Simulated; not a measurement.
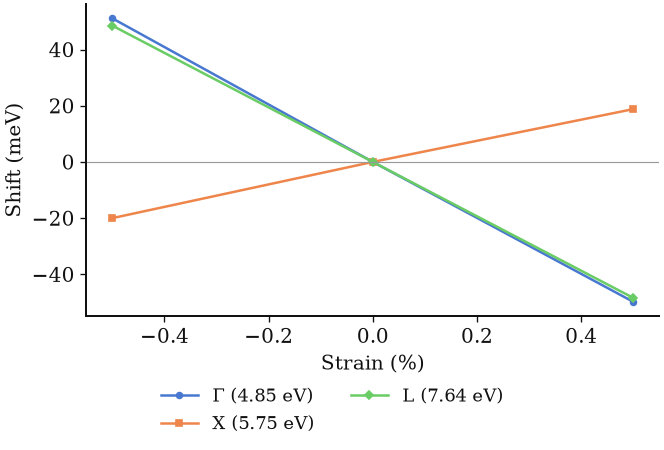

Shifts of the lowest conduction level at the points named, against the centre of the valence top at Γ (unstrained energies in the legend).

System: rocksalt RbCl, space group Fm-3m, 2 atoms in the primitive cell, in a cell relaxed beforehand; cubic a = 6.377 Å. Here all lengths are changed by ±0.5 %, and the atoms are carried along without relaxing. LDA, built-in PAW set, no spin polarisation, no spin-orbit coupling, 6×6×6 k mesh, 420 eV cutoff, fixed occupations.

Question: How fast does each conduction level move?

Answer: For each 1 % of strain: −101 meV at Γ, +39 meV at X and −97 meV at L. Over dlnV = 3 % that gives deformation potentials of −3.4 eV at Γ, +1.3 eV at X and −3.2 eV at L, against the valence top.

The PAW data sets were made with another functional. LDA, GGA and most meta-GGA functionals understate gaps.

Cost: 3 timed runs behind this (inputs of 2 atoms) took 1.5 to 1.6 s of wall time each, on one thread of Arm Neoverse V2. The hosts were shared, and the program was a development build.
